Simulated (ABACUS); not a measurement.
# RhTe₂: 7 runs along one coordinate

System: RhTe₂ (P-3m1, 3 atoms in the cell).
Method: Kohn-Sham DFT of a periodic cell, PBE, PseudoDojo NC SR 0.4.1 PBE standard, no spin polarisation (ABACUS 3.10.1).

The 7 runs differ only in the geometry, by an even scaling of the cell at fixed fractional positions. The structure derives from an entry of the Crystallography Open Database.

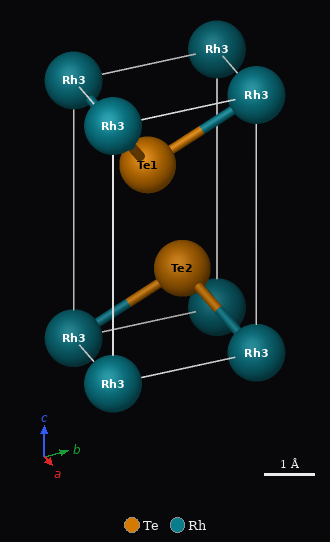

Figure 1. The structure of run 4 (ball-and-stick view of the cell of the calculation, seen slightly off an axis; atoms are numbered from 1 in the order of the input).

**Input of run 4**
```
INPUT_PARAMETERS
suffix              Te2Rh
calculation         scf
basis_type          pw
pseudo_dir          ./
symmetry            1
dft_functional      pbe
ecutwfc             89
pseudo_rcut         10
nspin               1
nbands              30
ks_solver           dav
smearing_method     fd
smearing_sigma      0.00367493
scf_thr             1e-08
scf_nmax            100
mixing_type         broyden
mixing_beta         0.7
cal_force           1
cal_stress          1
kpar                4
```

**File STRU of run 4**
```
ATOMIC_SPECIES
Te 127.6000 Te.upf
Rh 102.9055 Rh.upf

LATTICE_CONSTANT
1.8897261246

LATTICE_VECTORS
3.9200000000 0.0000000000 0.0000000000
-1.9600000000 3.3948195828 0.0000000000
0.0000000000 0.0000000000 5.4100000000

ATOMIC_POSITIONS
Direct

Te
0.0
2
0.6666666667 0.3333333333 0.7500000000 1 1 1
0.3333333333 0.6666666667 0.2500000000 1 1 1

Rh
0.0
1
0.0000000000 0.0000000000 0.0000000000 1 1 1
```

**File KPT of run 4**
```
K_POINTS
0
Gamma
8 8 5 0 0 0
```

Command:
```bash
OMP_NUM_THREADS=1 mpirun -np 4 abacus > log
```

Run 2 differs from it as follows:
```diff
-3.9200000000 0.0000000000 0.0000000000
--1.9600000000 3.3948195828 0.0000000000
-0.0000000000 0.0000000000 5.4100000000
+3.8670205326 0.0000000000 0.0000000000
+-1.9335102663 3.3489380181 0.0000000000
+0.0000000000 0.0000000000 5.3368829289
```

**Results, with one run withheld**

| run | volume per atom (Å³) | free energy per atom, from the lowest run given (meV) | pressure (GPa) |
| --- | --- | --- | --- |
| 1 | 22.558 | 83.73 | 12.16 |
| 2 | 23.038 | ? | ? |
| 3 | 23.518 | 28.31 | 6.50 |
| 4 | 23.998 | 12.39 | 4.12 |
| 5 | 24.478 | 3.20 | 2.00 |
| 6 | 24.958 | 0.00 | 0.11 |
| 7 | 25.438 | 2.14 | −1.57 |

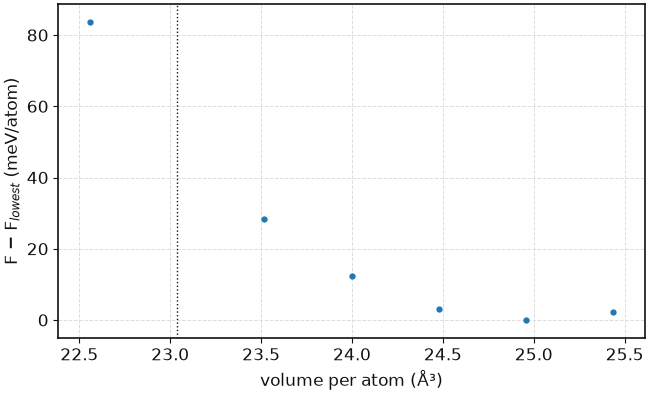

Figure 2. Free energy per atom of the runs given; the dotted line marks run 2.

Estimate the energy of run 2 from the others.

A cubic polynomial in V^(−2/3) (the Birch–Murnaghan form), fitted to the 6 runs given, misses them by under 0.01 meV per atom. With x = V^(−2/3) − 0.11977 Å⁻², it reads F = 9.3236 + 6714.5 x + 1.2206e+06 x² + 5.0164e+06 x³ (meV per atom). At run 2 it gives 51.78 meV per atom, and the run itself gives 51.78. The slope of the fit gives a pressure −dF/dV of 9.19 GPa there, and the run prints 9.16 GPa. The fit has its minimum at 24.997 Å³ per atom, where V d²F/dV² gives 91.9 GPa. Cell shape and fractional positions are held, so this is the stiffness under even scaling; the relaxed bulk modulus wasn't computed and can be far lower in a crystal of layers, chains or molecules like this one.

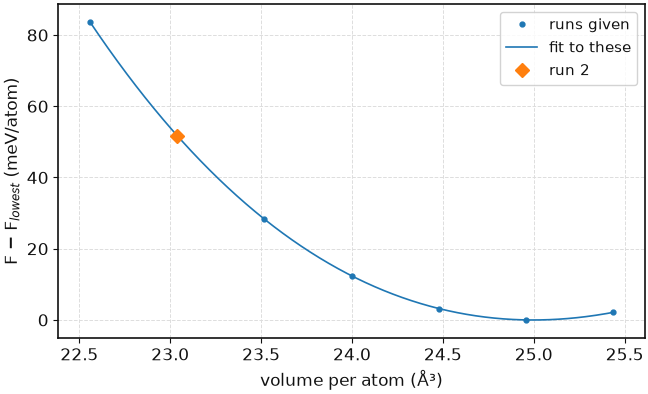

Figure 3. The fit and the withheld run.

**Some lines of the output (run 2)**
```
[...]
                             Volume (A^3) = 69.1148
 E_Fermi        1.0256972782         13.9553274072
 E_Fermi        1.0183284946         13.8550699626
 E_Fermi        1.0277563600         13.9833426521
 E_Fermi        1.0213093259         13.8956262531
 E_Fermi        1.0219974470         13.9049886209
 E_Fermi        1.0220744374         13.9060361286
 E_Fermi        1.0220902518         13.9062512954
 E_KS(sigma->0) -654.0822904819      -8899.2461114453
 E_Fermi        1.0220957800         13.9063265101
 final etot is -8899.2514228 eV
 EFERMI = 13.90632651 eV
 TOTAL-PRESSURE: 91.645321 KBAR
 !FINAL_ETOT_IS -8899.2514228280542739 eV
```

Run times: 7 timed runs behind this (PBE equation of state; inputs of 3 atoms) took 71 to 83 s of wall time each (median 78 s), on 4 MPI ranks of Intel Xeon Platinum 8259CL (Skylake/Cascade Lake). The hosts were shared with other jobs.
